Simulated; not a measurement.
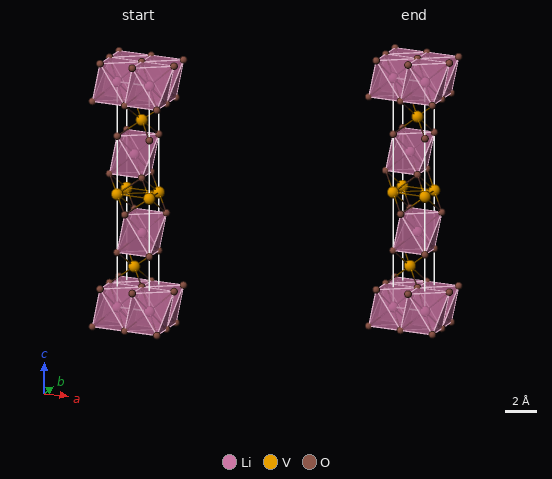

The structure of solid LiVO$_{2}$ (set up in R-3m) before (left) and after (right) a relaxation, at one scale.

Style: polyhedral. Shown: the conventional cell (3 times the calculation's cell), slightly off an axis. Lengths and directions refer to the drawn axes.

Case: no spin polarisation.

Theory: DFT PBE, scalar-relativistic, plane waves, PAW.

Input
```yaml
crystal:
  lattice:
    - [1.4186513254, 0.8190587246, 4.92447]
    - [-1.4186513254, 0.8190587246, 4.92447]
    - [0.0, -1.6381174492, 4.92447]
  atoms:
    - { symbol: Li, position: [0.0, 0.0, 0.0] }
    - { symbol: V, position: [0.5, 0.5, 0.5] }
    - { symbol: O, position: [0.2418, 0.2418, 0.2418] }
    - { symbol: O, position: [0.7582, 0.7582, 0.7582] }
basis:
  ecutwfc: 420
kpoints:
  mp_grid: { grid: [18, 18, 18] }
hamiltonian:
  xc: pbe
scf:
  occupations: { method: gaussian, width: 0.1 }
  lower_state_search: "off"
output:
  forces: true
  stress: true
  eigenvalues: true
relax:
  adjacent_minimum: "off"
  f_tol: 0.01
  max_steps: 60
  cell: { stress_tol: 0.05 }
```

Launched with:
```bash
dft run input.yaml --threads 1 --pin off --max-ram 2560MiB --backend cpu --events-out ev --progress --plain --runs-dir out
```

### What changed between the two?

The largest moves relative to the cell, 0.069 Å, are those of O3 and O4. O3 goes along +c. Li and V stay in place. The drawn cell changes as follows: a = b 2.837 → 2.802 Å (−1.2 %), c 14.773 → 15.025 Å (+1.7 %); the volume changes by −0.8 %. Near-neighbour distances that change, for instance: Li1–O3 2.124 → 2.079 Å, V2–V2 2.837 → 2.802 Å, V2–O3 1.979 → 2.013 Å. Bond angles that change, for instance: V2–O4–V2 91.6° → 88.2°, Li1–O4–V2 174.6° → 177.6°. The space group stays R-3m (No. 166). Over 4 accepted moves (6 points after the start) the energy falls by 28.1 meV per atom. Largest force component: 1.5 eV/Å at the start, 0.00013 eV/Å at the end. The pressure goes from 6.22 to 0.00 GPa. The SCF was repeated twice at an unchanged geometry on a basis and grid sized afresh for the cell, which shifted the energy by 0.2 meV per atom at most.

Time and hardware: the PBE cell relaxation behind this (4 atoms in its input) took 2 min of wall time on one thread of Intel Xeon at 2.6 GHz (Ice Lake), with a peak memory of 0.75 GiB. The host was shared, so the time is rough. The program was a development build.
